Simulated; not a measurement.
# Geometry relaxation, with input and output: Mg$_{12}$O$_{13}$ (part 3 of 3)

Mg$_{12}$O$_{13}$ (slab, 25 atoms in the cell); DFT PBE, scalar-relativistic, plane waves, PAW, PAW set soft_1, spin-polarised; cutoff 420 eV, 2×2×1 k-mesh, Fermi–Dirac smearing of 0.05 eV, collinear spins. The structure derives from an entry of the Crystallography Open Database. The input holds or restrains some coordinates. It belongs to a series of runs on one base structure; here: start relaxed.

**Trajectory as extended XYZ, continued**
```
25
Lattice="6.2866 0.0000 0.0000 3.1433 5.4444 0.0000 0.0000 0.0000 17.4162" Properties=species:S:1:pos:R:3:forces:R:3 step=5 energy=-30476.23453
Mg    0.0000    0.0000    1.0000   -0.0067   0.0038   1.6028
O     4.7150    4.5370    2.2832    0.0447  -0.0263  -1.8020
Mg    1.5717    2.7222    1.0000   -0.0142   0.0083   1.4821
O     3.1433    1.8148    2.2832   -0.0345   0.0215  -1.3138
Mg    3.1433    0.0000    1.0000    0.0058  -0.0104   1.5139
O     7.8583    4.5370    2.2832   -0.0487  -0.0538  -1.7518
Mg    4.7150    2.7222    1.0000    0.0118   0.0005   1.5129
O     6.2866    1.8148    2.2832    0.0210   0.0700  -1.7508
Mg    6.2874    3.6291    3.5812    0.0003   0.0019   0.0016
O     7.7934    2.7593    4.6690    0.1032  -0.0593   0.0873
Mg    4.6991    0.9173    3.6090   -0.0137   0.0076   0.1251
O     6.2864    0.0003    4.5589    0.0186  -0.0107   0.0970
Mg    3.1323    3.6109    3.5976    0.0004  -0.0089   0.1186
O     4.7670    2.7587    4.6447   -0.1017  -0.0141   0.1120
Mg    1.5823    0.9264    3.5978    0.0087   0.0036   0.1178
O     3.1385   -0.0626    4.6441   -0.0390   0.0933   0.1160
Mg    3.1390    1.8171    6.3023    0.0249  -0.0181   0.0926
O     4.7344    0.8976    6.8138    0.0372  -0.0316   0.1438
Mg    4.6085    4.5982    5.9390    0.0668  -0.0370  -0.1874
O     6.3543    3.5923    7.2947    0.0289  -0.0138  -0.0231
Mg    6.2890    1.7071    6.0256    0.0040   0.1016  -0.2983
O     1.5558    0.8800    6.8186   -0.0716  -0.1199   0.1155
Mg    7.9521    4.5906    6.0224   -0.0846  -0.0475  -0.2905
O     3.1575    3.6570    6.8159    0.0631   0.1286   0.1230
O     5.6684    3.9972    8.2731   -0.0242   0.0108   0.0554
25
Lattice="6.2866 0.0000 0.0000 3.1433 5.4444 0.0000 0.0000 0.0000 17.4162" Properties=species:S:1:pos:R:3:forces:R:3 step=6 energy=-30476.27298
Mg    0.0000    0.0000    1.0000   -0.0077   0.0053   1.7218
O     4.7150    4.5370    2.2832    0.0654  -0.0391  -1.8243
Mg    1.5717    2.7222    1.0000   -0.0067   0.0032   1.5430
O     3.1433    1.8148    2.2832   -0.0218   0.0139  -1.2716
Mg    3.1433    0.0000    1.0000    0.0076  -0.0013   1.5636
O     7.8583    4.5370    2.2832   -0.0647  -0.0568  -1.7884
Mg    4.7150    2.7222    1.0000    0.0053  -0.0061   1.5635
O     6.2866    1.8148    2.2832    0.0150   0.0865  -1.7880
Mg    6.2871    3.6294    3.5684    0.0060  -0.0060   0.0210
O     7.7915    2.7608    4.6660    0.0278  -0.0151   0.1767
Mg    4.6829    0.9259    3.6306    0.0804  -0.0442   0.0229
O     6.2873    0.0003    4.5718    0.0092  -0.0068  -0.0233
Mg    3.1361    3.5925    3.6211   -0.0055   0.0922   0.0332
O     4.7732    2.7601    4.6488   -0.0223   0.0074   0.1862
Mg    1.6013    0.9322    3.6221   -0.0839  -0.0401   0.0266
O     3.1405   -0.0697    4.6475   -0.0194   0.0155   0.1943
Mg    3.1466    1.8161    6.5021   -0.0073  -0.0008   0.1570
O     4.7788    0.8722    6.8643   -0.2478   0.1375  -0.0203
Mg    4.6186    4.5923    5.9381   -0.0188   0.0209  -0.1786
O     6.3668    3.5820    7.2926   -0.0199   0.0150   0.0000
Mg    6.2906    1.7082    5.9906    0.0054  -0.0266  -0.1616
O     1.5197    0.8585    6.8635    0.2398   0.0983  -0.0304
Mg    7.9518    4.5877    5.9922    0.0201   0.0201  -0.1671
O     3.1591    3.7031    6.8648    0.0360  -0.2681  -0.0208
O     5.6817    3.9777    8.2737    0.0082  -0.0048   0.0652
25
Lattice="6.2866 0.0000 0.0000 3.1433 5.4444 0.0000 0.0000 0.0000 17.4162" Properties=species:S:1:pos:R:3:forces:R:3 step=8 energy=-30476.30703
Mg    0.0000    0.0000    1.0000   -0.0070   0.0043   1.8049
O     4.7150    4.5370    2.2832    0.0762  -0.0444  -1.8237
Mg    1.5717    2.7222    1.0000    0.0002  -0.0003   1.6055
O     3.1433    1.8148    2.2832   -0.0163   0.0095  -1.1943
Mg    3.1433    0.0000    1.0000    0.0072   0.0049   1.6258
O     7.8583    4.5370    2.2832   -0.0713  -0.0584  -1.7836
Mg    4.7150    2.7222    1.0000   -0.0006  -0.0088   1.6262
O     6.2866    1.8148    2.2832    0.0146   0.0916  -1.7840
Mg    6.2887    3.6283    3.5670   -0.0024   0.0003  -0.0003
O     7.7805    2.7671    4.6813   -0.0257   0.0164   0.0102
Mg    4.6780    0.9286    3.6546   -0.0181   0.0108  -0.0699
O     6.2897   -0.0015    4.5765   -0.0057   0.0012  -0.0060
Mg    3.1376    3.5851    3.6456    0.0091  -0.0156  -0.0658
O     4.7888    2.7672    4.6672    0.0286   0.0177   0.0104
Mg    1.6079    0.9345    3.6457    0.0165  -0.0002  -0.0669
O     3.1412   -0.0869    4.6668    0.0009  -0.0334   0.0114
Mg    3.1507    1.8123    6.7818   -0.0115   0.0045   0.0198
O     4.7936    0.8623    6.8857   -0.0765   0.0485   0.0095
Mg    4.6247    4.5891    5.9180    0.0319  -0.0193  -0.0295
O     6.3639    3.5851    7.3221   -0.1050   0.0568   0.1257
Mg    6.2945    1.7006    5.9558    0.0001   0.0085   0.0314
O     1.5132    0.8468    6.8849    0.0716   0.0709   0.0016
Mg    7.9606    4.5875    5.9575   -0.0052  -0.0045   0.0255
O     3.1664    3.7128    6.8873   -0.0214  -0.1005  -0.0036
O     5.7633    3.9266    8.3722    0.1097  -0.0606  -0.0806
25
Lattice="6.2866 0.0000 0.0000 3.1433 5.4444 0.0000 0.0000 0.0000 17.4162" Properties=species:S:1:pos:R:3:forces:R:3 step=10 energy=-30476.31522 accepted=F
Mg    0.0000    0.0000    1.0000   -0.0012  -0.0003   1.8446
O     4.7150    4.5370    2.2832    0.0512  -0.0276  -1.8980
Mg    1.5717    2.7222    1.0000   -0.0005   0.0012   1.6454
O     3.1433    1.8148    2.2832   -0.0151   0.0080  -1.2346
Mg    3.1433    0.0000    1.0000   -0.0012   0.0007   1.6563
O     7.8583    4.5370    2.2832   -0.0631  -0.0405  -1.8744
Mg    4.7150    2.7222    1.0000   -0.0016   0.0013   1.6565
O     6.2866    1.8148    2.2832    0.0055   0.0736  -1.8749
Mg    6.2849    3.6309    3.5663   -0.0034   0.0042  -0.0330
O     7.7645    2.7762    4.6693    0.0448  -0.0267  -0.0114
Mg    4.6687    0.9346    3.6485   -0.0114   0.0037   0.0423
O     6.2813    0.0029    4.5821    0.0016   0.0011   0.0161
Mg    3.1359    3.5829    3.6487    0.0012  -0.0109   0.0312
O     4.7978    2.7771    4.6600   -0.0386  -0.0275  -0.0047
Mg    1.6074    0.9374    3.6475    0.0130   0.0026   0.0369
O     3.1369   -0.0982    4.6615    0.0047   0.0455  -0.0115
Mg    3.1360    1.8156    6.9963    0.0081   0.0058  -0.0523
O     4.7779    0.8707    6.9100    0.0458  -0.0299  -0.0114
Mg    4.6264    4.5887    5.9209    0.0165  -0.0160   0.0656
O     6.3111    3.6148    7.2860   -0.2553   0.1477   1.1348
Mg    6.2801    1.7071    5.9484   -0.0008   0.0650   0.0356
O     1.4980    0.8606    6.9025   -0.0371  -0.0371  -0.0070
Mg    7.9488    4.5966    5.9472   -0.0553  -0.0366   0.0405
O     3.1474    3.7121    6.8985    0.0101   0.0549  -0.0042
O     6.0658    3.7557    8.5360    0.2814  -0.1617  -1.1852
25
Lattice="6.2866 0.0000 0.0000 3.1433 5.4444 0.0000 0.0000 0.0000 17.4162" Properties=species:S:1:pos:R:3:forces:R:3 step=11 energy=-30476.33051
Mg    0.0000    0.0000    1.0000   -0.0028   0.0011   1.8294
O     4.7150    4.5370    2.2832    0.0629  -0.0353  -1.8771
Mg    1.5717    2.7222    1.0000   -0.0028   0.0021   1.6276
O     3.1433    1.8148    2.2832   -0.0124   0.0069  -1.2224
Mg    3.1433    0.0000    1.0000    0.0014  -0.0010   1.6398
O     7.8583    4.5370    2.2832   -0.0690  -0.0460  -1.8536
Mg    4.7150    2.7222    1.0000    0.0013  -0.0004   1.6399
O     6.2866    1.8148    2.2832    0.0064   0.0821  -1.8540
Mg    6.2861    3.6301    3.5666   -0.0004   0.0022  -0.0269
O     7.7710    2.7725    4.6708    0.0120  -0.0069   0.0077
Mg    4.6710    0.9331    3.6479    0.0092  -0.0072   0.0228
O     6.2842    0.0014    4.5779    0.0011   0.0000   0.0192
Mg    3.1373    3.5826    3.6453    0.0004   0.0117   0.0175
O     4.7947    2.7730    4.6617   -0.0119  -0.0051   0.0072
Mg    1.6089    0.9363    3.6447   -0.0084  -0.0074   0.0203
O     3.1390   -0.0938    4.6625   -0.0007   0.0106   0.0035
Mg    3.1405    1.8148    6.9061    0.0072  -0.0011  -0.0264
O     4.7819    0.8686    6.9005    0.0436  -0.0267   0.0002
Mg    4.6258    4.5887    5.9220   -0.0268   0.0120  -0.0014
O     6.3130    3.6136    7.2825   -0.0752   0.0440   0.1848
Mg    6.2846    1.7058    5.9504    0.0023  -0.0129  -0.0067
O     1.5036    0.8583    6.8959   -0.0542  -0.0318  -0.0055
Mg    7.9518    4.5933    5.9501    0.0135   0.0020  -0.0052
O     3.1519    3.7110    6.8943   -0.0009   0.0665  -0.0056
O     5.9963    3.7948    8.4857    0.1043  -0.0596  -0.1352
25
Lattice="6.2866 0.0000 0.0000 3.1433 5.4444 0.0000 0.0000 0.0000 17.4162" Properties=species:S:1:pos:R:3:forces:R:3 step=13 energy=-30476.34676
Mg    0.0000    0.0000    1.0000   -0.0002   0.0002   1.7750
O     4.7150    4.5370    2.2832    0.0803  -0.0464  -1.8024
Mg    1.5717    2.7222    1.0000   -0.0073   0.0041   1.5826
O     3.1433    1.8148    2.2832   -0.0068   0.0038  -1.1639
Mg    3.1433    0.0000    1.0000   -0.0011  -0.0076   1.5877
O     7.8583    4.5370    2.2832   -0.0877  -0.0517  -1.7935
Mg    4.7150    2.7222    1.0000    0.0060   0.0047   1.5878
O     6.2866    1.8148    2.2832    0.0008   0.1017  -1.7936
Mg    6.2854    3.6303    3.5681   -0.0013   0.0007  -0.0180
O     7.7774    2.7688    4.6768   -0.0321   0.0188  -0.0036
Mg    4.6748    0.9305    3.6395    0.0210  -0.0120   0.0227
O     6.2835    0.0018    4.5699    0.0011  -0.0011  -0.0143
Mg    3.1394    3.5877    3.6390    0.0012   0.0237   0.0203
O     4.7902    2.7694    4.6730    0.0312   0.0178  -0.0008
Mg    1.6060    0.9316    3.6391   -0.0201  -0.0129   0.0205
O     3.1400   -0.0889    4.6730    0.0003  -0.0362  -0.0010
Mg    3.1385    1.8176    6.7703    0.0037  -0.0054  -0.0169
O     4.7812    0.8691    6.8782   -0.0393   0.0226   0.0631
Mg    4.6209    4.5909    5.9353   -0.0619   0.0394  -0.0521
O     6.2979    3.6227    7.3824   -0.0453   0.0261   0.1559
Mg    6.2824    1.7074    5.9463    0.0015  -0.0785  -0.0540
O     1.4977    0.8636    6.8748    0.0409   0.0287   0.0709
Mg    7.9491    4.5941    5.9464    0.0662   0.0396  -0.0553
O     3.1440    3.7154    6.8750   -0.0046  -0.0496   0.0717
O     6.1726    3.6943    8.6217    0.0532  -0.0303  -0.1876
25
Lattice="6.2866 0.0000 0.0000 3.1433 5.4444 0.0000 0.0000 0.0000 17.4162" Properties=species:S:1:pos:R:3:forces:R:3 step=15 energy=-30476.35267
Mg    0.0000    0.0000    1.0000   -0.0003   0.0002   1.7562
O     4.7150    4.5370    2.2832    0.0748  -0.0434  -1.7766
Mg    1.5717    2.7222    1.0000   -0.0103   0.0060   1.5707
O     3.1433    1.8148    2.2832   -0.0034   0.0020  -1.1546
Mg    3.1433    0.0000    1.0000   -0.0003  -0.0114   1.5725
O     7.8583    4.5370    2.2832   -0.0788  -0.0459  -1.7732
Mg    4.7150    2.7222    1.0000    0.0097   0.0060   1.5723
O     6.2866    1.8148    2.2832    0.0001   0.0912  -1.7730
Mg    6.2856    3.6300    3.5683   -0.0002   0.0002   0.0020
O     7.7781    2.7684    4.6765   -0.0029   0.0019  -0.0108
Mg    4.6762    0.9298    3.6376   -0.0006   0.0004   0.0034
O     6.2850    0.0009    4.5718    0.0005  -0.0004  -0.0101
Mg    3.1415    3.5873    3.6373    0.0007  -0.0017   0.0040
O     4.7921    2.7687    4.6750    0.0032   0.0012  -0.0082
Mg    1.6073    0.9300    3.6373    0.0017   0.0002   0.0038
O     3.1416   -0.0902    4.6748    0.0007  -0.0033  -0.0076
Mg    3.1407    1.8161    6.7554   -0.0006   0.0018   0.0019
O     4.7825    0.8682    6.8855   -0.0049   0.0027   0.0096
Mg    4.6113    4.5968    5.9377    0.0083  -0.0062   0.0002
O     6.2855    3.6298    7.3849   -0.0068   0.0041   0.0077
Mg    6.2846    1.6967    5.9411    0.0015   0.0121  -0.0038
O     1.4995    0.8666    6.8854    0.0054   0.0043   0.0097
Mg    7.9592    4.5977    5.9406   -0.0083  -0.0079  -0.0022
O     3.1423    3.7123    6.8853   -0.0010  -0.0073   0.0087
O     6.2481    3.6516    8.6254    0.0119  -0.0068  -0.0025
```

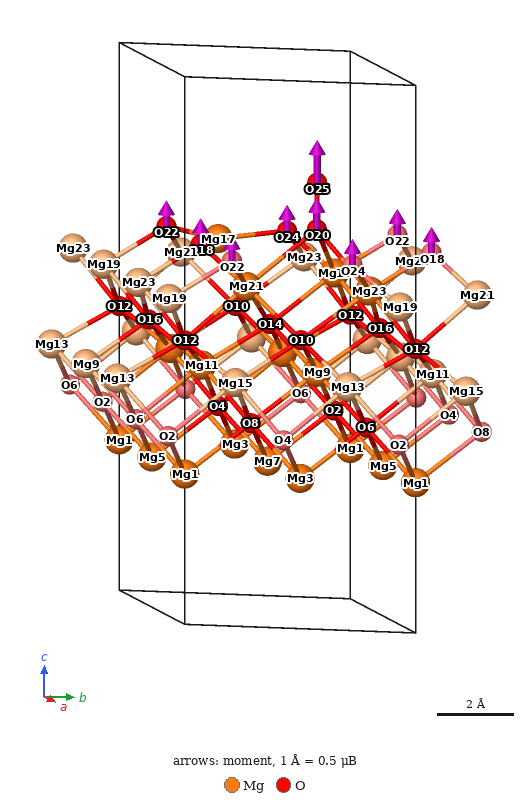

*Magnetic moments of the sites as pink arrows (ball-and-stick view of the cell of the calculation, with the vacuum cut short, seen slightly off an axis; neighbours outside the cell are drawn fainter; atoms are numbered from 1 in the order of the input); small moments hardly show. The run is collinear, so the axis drawn is arbitrary.*

Site moments: O25 (0.57 μB); O20 (0.42 μB); O18, O22, O24 (0.35 μB); O10, O14, O16 (0.07 μB). They are counted near the atoms and needn't add up to the moment of the cell.

**Summary**

| quantity | value |
| --- | --- |
| outcome | converged under the restraints of the input |
| electrons treated | 198 |
| free energy | −30476.3527 eV |
| Fermi energy | 0.477 eV |
| net moment of the cell | 3.44 μB |
| integrated absolute moment | 3.58 μB |
| final volume | 596.10 Å³ |
| largest force (length of the vector) at the end, held atoms and coordinates included | 1.779 eV/Å |
| wall time | 4.3 min (CPU time 16 min) |
| peak memory | 1.6 GiB |

**Notes**

The input asks for low accuracy. The k-point mesh may be coarse for a cell of this size, so the results may not be converged.

Hardware: 4 threads of Arm Neoverse V1. The host was shared, and the program was a development build.
